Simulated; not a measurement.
The input:

```
crystal:
  lattice:
    - [3.1759459805, 1.8336332668, 4.1527805407]
    - [-3.1759459805, 1.8336332668, 4.1527805407]
    - [0.0, -3.6672665335, 4.1527805407]
  atoms:
    - { symbol: Cs, position: [0.0, 0.0, 0.0] }
    - { symbol: I, position: [0.5, 0.5, 0.5] }
    - { symbol: Cl, position: [0.7054897626, 0.7054897626, 0.7054897626] }
    - { symbol: Cl, position: [0.2945102374, 0.2945102374, 0.2945102374] }
kpoints:
  mp_grid: { grid: [6, 6, 6] }
  band_path:
    path:
      - [[0.0, 0.0, 0.0], [0.5, 0.5, 0.5], [0.703359556693, 0.296640443307, 0.5]]
      - [[0.5, -0.296640443307, 0.296640443307], [0.5, 1.789718534411e-18, -6.8889274387e-17], [0.0, 0.0, 0.0], [0.3983202216535, -0.3983202216535, -1.834731821221e-18]]
      - [[0.6016797783465, 7.425842999023e-17, 0.3983202216535], [0.5, 7.425842999023e-17, 0.5], [0.0, 0.0, 0.0]]
    npoints: 10
hamiltonian:
  xc: pbe
scf:
  occupations: { method: fermi_dirac, width: 0.02 }
  n_extra_bands: 5
output:
  forces: true
  stress: true
  eigenvalues: true
```

System: CsICl2, space group R-3m (No. 166), 4 atoms in the primitive cell, relaxed with r2SCAN.

Computed with an electronic-structure code: PBE, built-in PAW set, no spin polarisation, no spin-orbit coupling, 6×6×6 k mesh, 420 eV cutoff, Fermi-Dirac smearing of 0.02 eV.

What does the calculation give for the electronic structure? The path is Γ–T–H2|H0–L–Γ–S0|S2–F–Γ.

The bands leave a gap. The gap along this path is 2.21 eV and indirect, from the valence-band top at F to the conduction-band bottom between Γ and T; the smallest direct gap is 2.50 eV, at T. The top valence level at F is a single band, not degenerate (spin aside). The top valence band spans 0.9 eV and the lowest conduction band 0.5 eV. The direct gaps are 2.50 eV at T, 2.61 eV at L and 2.50 eV at F.

Spin-orbit coupling is left out, which matters for I. LDA, GGA and most meta-GGA functionals understate gaps. The cell comes from a database of computed structures, and whether it is the stable form of this composition wasn't checked. In reduced coordinates of the cell that was run, L is (0.5, 0, 0) and F is (0.5, 0.5, 0).

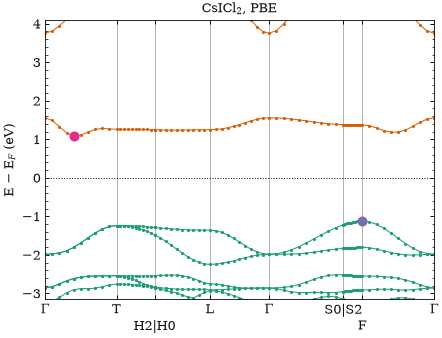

Band structure. Energies are counted from the Fermi level.

Run time: the PBE band structure behind this (4 atoms in its input) took 4.8 s of wall time on 2 threads of Intel Xeon 6975P-C (Granite Rapids), with a peak memory of 0.54 GiB. Command: `dft run input.yaml --threads 2 --pin off --max-ram 2211MiB --backend cpu --events-out ev --progress --plain --runs-dir out`. The host was shared, so the time is rough. The program was a development build.
